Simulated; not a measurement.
The structure in question:

```
Ag I
1.0
     6.00571    0.00000    0.00000
     0.00000    6.00571    0.00000
     0.00000    0.00000    6.00571
Ag I
4 4
Cartesian
  0.0000 0.0000 0.0000
  0.0000 3.0029 3.0029
  3.0029 0.0000 3.0029
  3.0029 3.0029 0.0000
  3.0029 0.0000 0.0000
  3.0029 3.0029 3.0029
  0.0000 0.0000 3.0029
  0.0000 3.0029 0.0000
```

**Characterise the structure given above.**

Composition: AgI. The symmetry is that of Fm-3m (No. 225), on a face-centred cubic lattice. The arrangement is known as rock salt (NaCl type). Content of the cell: 4 Ag, 4 I (Z = 4). About every Ag there are six I in an octahedral arrangement at 3.00 Å. Each I atom has six Ag in an octahedral arrangement at 3.00 Å around it. The bonds build a three-dimensional framework.

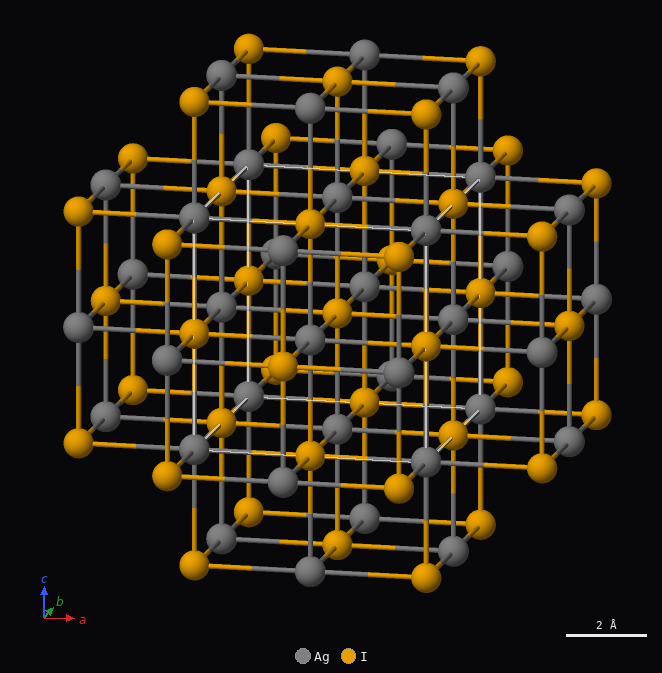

Ball-and-stick drawing of the structure, looking slightly off an axis. Lines trace the edges of the conventional unit cell. Neighbours across the faces are drawn wherever a bond reaches them.

Source of the structure: a structure as deposited in the Crystallography Open Database. The cell was then strained or its atoms displaced on purpose. It was run through an electronic-structure code as a DFT input.

The run behind this (2 atoms in its input) took 8.9 s on one thread of Arm Neoverse V2, with a peak memory of 0.34 GiB. The command was `dft run input.yaml --threads 1 --pin off --max-ram 3072MiB --backend cpu --events-out ev --progress --plain --runs-dir out`. The host was shared, so the time is rough. The program was a development build.
